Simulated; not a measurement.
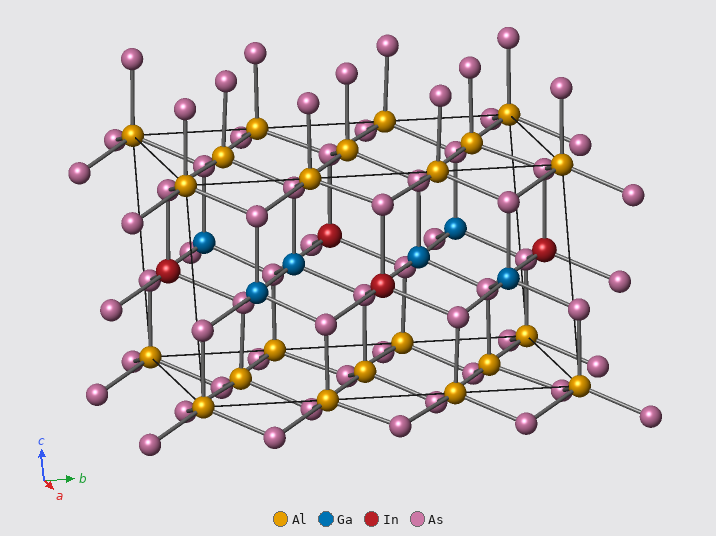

The figure gives a ball-and-stick picture of the atoms, viewed slightly off an axis. The wireframe shows the conventional unit cell. Some neighbours outside the box are added.

Unit-cell dimensions: a = 7.025 Å, b = 12.172 Å, c = 7.017 Å, α = 90.00°, β = 109.47°, γ = 90.00°.

The composition is Al3InGa2As6.

Give the crystal system and centring.

Base-centred monoclinic.

Which atoms are bonded to Ga?

Four As in a tetrahedral arrangement at about 2.4 Å.

What are the neighbours of In?

Four As in a tetrahedral arrangement at about 2.6 Å.

How far does the bonding extend?

The bonds build a three-dimensional framework.

The initial geometry was a structure listed in the Materials Project, with elements exchanged, so it need not be a known form of the compound. The structure drawn was relaxed with DFT PBEsol, scalar-relativistic, plane waves, PAW.

Time and hardware: the PBEsol cell relaxation behind this (12 atoms in its input) needed 8.8 min of wall time on 2 threads of Arm Neoverse V1, with a peak memory of 1.5 GiB. The host was shared with other jobs. The program was a development build.
